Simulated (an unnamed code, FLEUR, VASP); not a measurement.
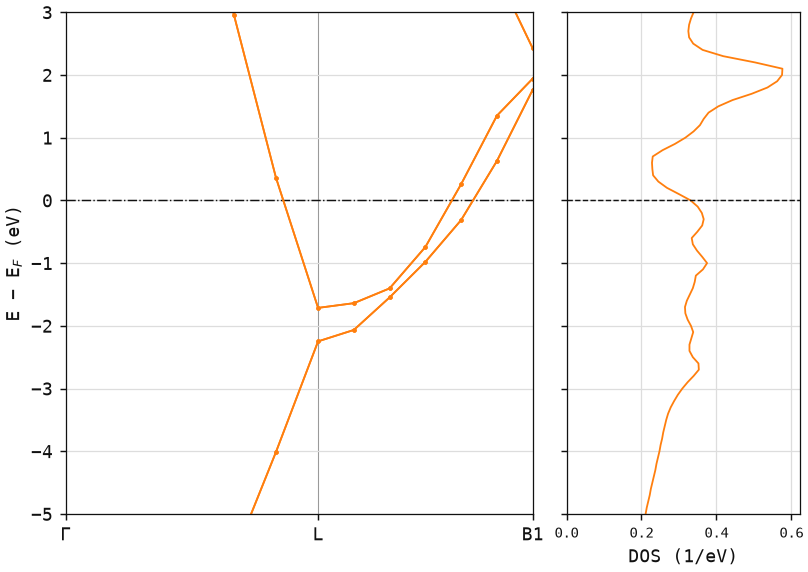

Band structure and density of states. Energies are counted from the Fermi level.

Question: Which of these calculations gave it?
A. Cd, space group R-3m, 1 atom in the primitive cell (a = 3.216 Å, c = 7.348 Å (hexagonal axes)); PBE-LDA+SOC
B. Al$_{2}$O$_{3}$, space group P-3m1 (No. 164), 5 atoms in the cell (a = 3.017 Å, c = 7.575 Å (hexagonal axes)); PBE0
C. rocksalt KI, space group Fm-3m, 2 atoms in the primitive cell (cubic a = 7.066 Å); LDA
D. PtS, space group P4_2/mmc (No. 131), 4 atoms in the cell (a = 3.494 Å, c = 6.116 Å (tetragonal axes)); r2SCAN

Answer: A. A metal: 4 spinor bands cross the Fermi level along this path (the two partners of a degenerate pair count as two). The density of states at the Fermi level is about 0.32 per eV and cell (mean within 0.25 eV).

Computed with the unnamed code: PBE-LDA, all-electron LAPW, relativistic spinors, spin-orbit coupling, no magnetisation, 8×8×8 k mesh in the self-consistent step, cold smearing of 0.05 eV.

The density of states comes from the program's own step for it, whose mesh and broadening can differ from those of the self-consistent step. The k mesh is thin for a metal, so its Fermi level is uncertain. The cell is at 10 GPa in this functional. This isn't the form of Cd at room conditions, which is hcp. The k mesh is thin for a density of states, so fine features aren't converged. Bands are joined in order of energy, so crossings between the computed points show as kinks or gaps. In reduced coordinates of the cell that was run, L is (0.5, 0, 0) and B1 is (0.5, 0.262, −0.262).

Wall time: unnamed code, 31 s on one thread. The hosts were shared, and the unnamed code was a development build.
